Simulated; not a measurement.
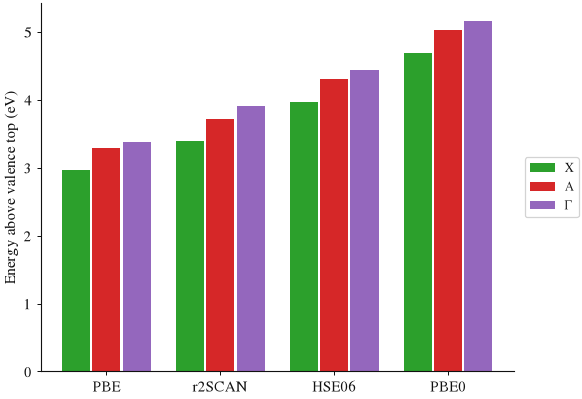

Lowest conduction level at each named k point, counted from the valence-band top at Γ, by several methods on one cell of Sr2SiS4, space group P2_1/m, 14 atoms in the cell, relaxed with r2SCAN; a = 6.60 Å, b = 6.66 Å, c = 8.26 Å, α = 90.00°, β = 108.24°, γ = 90.00°. All runs are without spin-orbit coupling and carry no moments. In reduced coordinates of the cell that was run, X is (−0.5, 0, 0) and A is (−0.5, 0.5, 0).

Does PBE0 shift these levels rigidly from PBE?

The shifts are +1.73 eV at X, +1.74 eV at A and +1.78 eV at Γ, and at points that aren't plotted +1.80 eV (Y), +1.82 eV (Z), +1.85 eV (D), +1.82 eV (C) and +1.83 eV (E): over the named points that both runs hold, a spread of 0.12 eV on a mean of 1.80 eV, so one shift describes them well.

How do the methods rank at X?

From low to high: PBE 2.96, r2SCAN 3.40, HSE06 3.96, PBE0 4.69 eV.

Do the methods agree on which of these conduction levels is lowest?

Yes: all put it at X.

| method | program | X (eV) | A (eV) | Γ (eV) |
| --- | --- | --- | --- | --- |
| PBE | unnamed code | 2.96 | 3.29 | 3.38 |
| r2SCAN | unnamed code | 3.40 | 3.71 | 3.91 |
| HSE06 | unnamed code | 3.96 | 4.31 | 4.44 |
| PBE0 | unnamed code | 4.69 | 5.03 | 5.16 |

Settings. PBE: built-in PAW set, 4×4×4 k mesh, 420 eV cutoff, Fermi-Dirac smearing of 0.02 eV. r2SCAN: built-in PAW set, 4×4×4 k mesh, 500 eV cutoff, fixed occupations. HSE06: built-in PAW set, 2×2×2 k mesh, 420 eV cutoff, fixed occupations. PBE0: built-in PAW set, 2×2×2 k mesh, 420 eV cutoff, fixed occupations.

The cell comes from a database of computed structures, and whether it is the stable form of this composition wasn't checked. r2SCAN, HSE06 and PBE0: the PAW data sets were made with another functional. LDA, GGA and most meta-GGA functionals understate gaps. HSE06 and PBE0: the k mesh is coarse, so the values aren't converged, least of all with exact exchange. In reduced coordinates of the cell that was run, Y is (0, 0, 0.5), Z is (0, 0.5, 0), D is (0, 0.5, 0.5), C is (−0.5, 0, 0.5) and E is (−0.5, 0.5, 0.5).

Wall-clock times with 14 atoms in the input: PBE band structure, 11 s; r2SCAN single point, 30 s; HSE06 single point, 30 s; PBE0 single point, 42 s. They ran on one NVIDIA H100 GPU, with 2 threads of AMD EPYC 7R13 (Zen 3). This isn't a like-for-like benchmark. The hosts were shared with other jobs. The program was a development build.
